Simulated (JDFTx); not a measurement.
# BaO: band-structure run

The run: band-structure run of BaO (Fm-3m, 2 atoms in the cell). Method and program: Kohn-Sham DFT of a periodic cell, HLE16, PseudoDojo-SR-PBE-0.5-standard, no spin polarisation (JDFTx 1.7.0 (patched build)).

The structure derives from an entry of the Crystallography Open Database. The run did not end well.

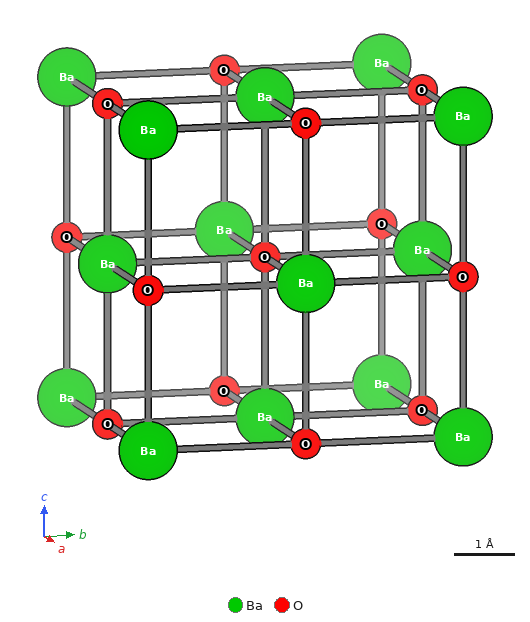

**Figure 1.** The structure (ball-and-stick view of the cell 4 times as large as that of the calculation, set on its symmetry axes, seen slightly off an axis). Near neighbours in the crystal (not all of them lie inside the picture): Ba has 6 O at 2.75 Å; O has 6 Ba at 2.75 Å.

**The input**
```
lattice \
    0.0000000000     2.7500000000     2.7500000000 \
    2.7500000000     0.0000000000     2.7500000000 \
    2.7500000000     2.7500000000     0.0000000000
latt-scale 1.889726124626 1.889726124626 1.889726124626
coords-type Lattice
ion Ba     0.0000000000     0.0000000000     0.0000000000 1
ion O      0.5000000000     0.5000000000     0.5000000000 1

ion-species pseudo/Ba.upf
ion-species pseudo/O.upf
elec-cutoff 42 336
elec-ex-corr gga-hle16
elec-smearing Fermi 0.0018374661
elec-n-bands 14
electronic-minimize nIterations 30 energyDiffThreshold 1e-06
davidson-band-ratio 1.3
forces-output-coords Cartesian
include path.kpoints
symmetries none
fix-electron-density run.$VAR

dump-name bands.$VAR
dump End Ecomponents EigStats BandEigs Kpoints Forces
```

**File path.kpoints**
```
kpoint +0.0000000000 +0.0000000000 +0.0000000000 0.020000000000
kpoint +0.0714285714 +0.0000000000 +0.0714285714 0.020000000000
kpoint +0.1428571429 +0.0000000000 +0.1428571429 0.020000000000
kpoint +0.2142857143 +0.0000000000 +0.2142857143 0.020000000000
kpoint +0.2857142857 +0.0000000000 +0.2857142857 0.020000000000
kpoint +0.3571428571 +0.0000000000 +0.3571428571 0.020000000000
kpoint +0.4285714286 +0.0000000000 +0.4285714286 0.020000000000
kpoint +0.5000000000 +0.0000000000 +0.5000000000 0.020000000000
kpoint +0.5000000000 +0.0833333333 +0.5833333333 0.020000000000
kpoint +0.5000000000 +0.1666666667 +0.6666666667 0.020000000000
kpoint +0.5000000000 +0.2500000000 +0.7500000000 0.020000000000
kpoint +0.4375000000 +0.3125000000 +0.7500000000 0.020000000000
kpoint +0.3750000000 +0.3750000000 +0.7500000000 0.020000000000
kpoint +0.3281250000 +0.3281250000 +0.6562500000 0.020000000000
kpoint +0.2812500000 +0.2812500000 +0.5625000000 0.020000000000
kpoint +0.2343750000 +0.2343750000 +0.4687500000 0.020000000000
kpoint +0.1875000000 +0.1875000000 +0.3750000000 0.020000000000
kpoint +0.1406250000 +0.1406250000 +0.2812500000 0.020000000000
kpoint +0.0937500000 +0.0937500000 +0.1875000000 0.020000000000
kpoint +0.0468750000 +0.0468750000 +0.0937500000 0.020000000000
kpoint +0.0000000000 +0.0000000000 +0.0000000000 0.020000000000
kpoint +0.0833333333 +0.0833333333 +0.0833333333 0.020000000000
kpoint +0.1666666667 +0.1666666667 +0.1666666667 0.020000000000
kpoint +0.2500000000 +0.2500000000 +0.2500000000 0.020000000000
kpoint +0.3333333333 +0.3333333333 +0.3333333333 0.020000000000
kpoint +0.4166666667 +0.4166666667 +0.4166666667 0.020000000000
kpoint +0.5000000000 +0.5000000000 +0.5000000000 0.020000000000
kpoint +0.5250000000 +0.4500000000 +0.5250000000 0.020000000000
kpoint +0.5500000000 +0.4000000000 +0.5500000000 0.020000000000
kpoint +0.5750000000 +0.3500000000 +0.5750000000 0.020000000000
kpoint +0.6000000000 +0.3000000000 +0.6000000000 0.020000000000
kpoint +0.6250000000 +0.2500000000 +0.6250000000 0.020000000000
kpoint +0.5625000000 +0.2500000000 +0.6875000000 0.020000000000
kpoint +0.5000000000 +0.2500000000 +0.7500000000 0.020000000000
kpoint +0.5000000000 +0.2916666667 +0.7083333333 0.020000000000
kpoint +0.5000000000 +0.3333333333 +0.6666666667 0.020000000000
kpoint +0.5000000000 +0.3750000000 +0.6250000000 0.020000000000
kpoint +0.5000000000 +0.4166666667 +0.5833333333 0.020000000000
kpoint +0.5000000000 +0.4583333333 +0.5416666667 0.020000000000
kpoint +0.5000000000 +0.5000000000 +0.5000000000 0.020000000000
kpoint +0.4791666667 +0.4791666667 +0.5416666667 0.020000000000
kpoint +0.4583333333 +0.4583333333 +0.5833333333 0.020000000000
kpoint +0.4375000000 +0.4375000000 +0.6250000000 0.020000000000
kpoint +0.4166666667 +0.4166666667 +0.6666666667 0.020000000000
kpoint +0.3958333333 +0.3958333333 +0.7083333333 0.020000000000
kpoint +0.3750000000 +0.3750000000 +0.7500000000 0.020000000000
kpoint +0.6250000000 +0.2500000000 +0.6250000000 0.020000000000
kpoint +0.5833333333 +0.1666666667 +0.5833333333 0.020000000000
kpoint +0.5416666667 +0.0833333333 +0.5416666667 0.020000000000
kpoint +0.5000000000 +0.0000000000 +0.5000000000 0.020000000000
```

Hardware: 1 thread of Intel Xeon (Granite Rapids), 16 GiB of memory available, shared host.

Command:
```bash
jdftx -c 1 -i bands.in -o bands.out
```

**The program's output**
```
*************** JDFTx 1.7.0 (patched build) ***************

Input parsed successfully to the following command list (including defaults):
[... the input with its defaults ...]

---------- Initializing the Grid ----------
R =
[            0      5.19675      5.19675  ]
[      5.19675            0      5.19675  ]
[      5.19675      5.19675            0  ]
unit cell volume = 280.689
G =
[  -0.604531   0.604531   0.604531  ]
[   0.604531  -0.604531   0.604531  ]
[   0.604531   0.604531  -0.604531  ]
Minimum fftbox size, Smin = [  64  64  64  ]
Chosen fftbox size, S = [  64  64  64  ]

---------- Initializing tighter grid for wavefunction operations ----------
R =
[            0      5.19675      5.19675  ]
[      5.19675            0      5.19675  ]
[      5.19675      5.19675            0  ]
unit cell volume = 280.689
G =
[  -0.604531   0.604531   0.604531  ]
[   0.604531  -0.604531   0.604531  ]
[   0.604531   0.604531  -0.604531  ]
Minimum fftbox size, Smin = [  44  44  44  ]
Chosen fftbox size, S = [  48  48  48  ]

---------- Exchange Correlation functional ----------
Initialized LibXC exchange-correlation functional 'high local exchange 2016'

---------- Setting up pseudopotentials ----------
Width of ionic core gaussian charges (only for fluid interactions / plotting) set to 0

Reading pseudopotential file 'pseudo/Ba.upf':
  'Ba' pseudopotential, 'PBE' functional
  Generated using ONCVPSP code by D. R. Hamann
  10 valence electrons, 3 orbitals, 8 projectors, 1001 radial grid points, with lMax = 3
    5S    l: 0   occupation:  2.0   eigenvalue: -1.237518
    5P    l: 1   occupation:  6.0   eigenvalue: -0.688554
    6S    l: 0   occupation:  2.0   eigenvalue: -0.118700
  Core radius for overlap checks: 2.05 bohrs.

Reading pseudopotential file 'pseudo/O.upf':
  'O' pseudopotential, 'PBE' functional
  Generated using ONCVPSP code by D. R. Hamann
  6 valence electrons, 2 orbitals, 5 projectors, 936 radial grid points, with lMax = 2
    2S    l: 0   occupation:  2.0   eigenvalue: -0.880572
    2P    l: 1   occupation:  4.0   eigenvalue: -0.331869
  Core radius for overlap checks: 1.39 bohrs.

Initialized 2 species with 2 total atoms.

Folded 50 k-points by 1x1x1 to 50 k-points.

---------- Setting up k-points, bands, fillings ----------
No reducable k-points.
Computing the number of bands and number of electrons
Calculating initial fillings.
nElectrons:  16.000000   nBands: 14   nStates: 50

----- Setting up reduced wavefunction bases (one per k-point) -----
average nbasis = 3652.280 , ideal nbasis = 3649.158

---------- Setting up ewald sum ----------
Optimum gaussian width for ewald sums = 2.360272 bohr.
Real space sum over 1331 unit cells with max indices [  5  5  5  ]
Reciprocal space sum over 2197 terms with max indices [  6  6  6  ]

---------- Allocating electronic variables ----------
Reading n from file 'run.n' ... done
Initializing wave functions:  linear combination of atomic orbitals
Note: number of bands (14) exceeds available atomic orbitals (9)

----------- Band structure minimization -------------
Minimization will be done independently for each quantum number.

---- Minimization of quantum number:     0  [ +0.0000000 +0.0000000 +0.0000000 ]  0.040000000 ----
BandDavidson: Iter:   0  Eband: +0.161269036205069
BandDavidson: Iter:   1  Eband: +0.106648782783286  dEband: -5.462025e-02
BandDavidson: Iter:   2  Eband: +0.090561345897495  dEband: -1.608744e-02
BandDavidson: Iter:   3  Eband: +0.081622719536490  dEband: -8.938626e-03
[... 1616 lines of inner loops ...]
BandDavidson: Iter:  30  Eband: +0.088501847500447  dEband: -5.604130e-06
BandDavidson: None of the convergence criteria satisfied after 30 iterations.
BandMinimize: None of the convergence criteria satisfied for 41 of 50 quantum numbers.
	FillingsUpdate:  mu: +0.300000000  nElectrons: 16.000000

Dumping 'bands.eigStats' ...
	eMin: -0.750617 at state 0 ( [ +0.000000 +0.000000 +0.000000 ] spin 0 )
	HOMO: +0.246431 at state 49 ( [ +0.500000 +0.000000 +0.500000 ] spin 0 )
	mu  : +0.300000
	LUMO: +0.375606 at state 49 ( [ +0.500000 +0.000000 +0.500000 ] spin 0 )
	eMax: +0.569753 at state 6 ( [ +0.428571 +0.000000 +0.428571 ] spin 0 )
	HOMO-LUMO gap: +0.129174
	Optical gap  : +0.129174 at state 49 ( [ +0.500000 +0.000000 +0.500000 ] spin 0 )
WARNING: the last solve of the electrons (or of bands or displaced states from it) ended unconverged.
Done!
```

**Outcome**

- outcome: not converged
- space group (tolerance 0.01 Å): Fm-3m (225)
- electrons treated: 16
- gap on the band path: 3.52 eV
- wall time: 53 s
- peak memory: 0.12 GiB

**What went wrong**

The run did not converge. Its last values are not results. Notes on the run: WARNING: the last solve of the electrons (or of bands or displaced states from it) ended unconverged. Points of doubt noted for this run: top bands loose at some k.
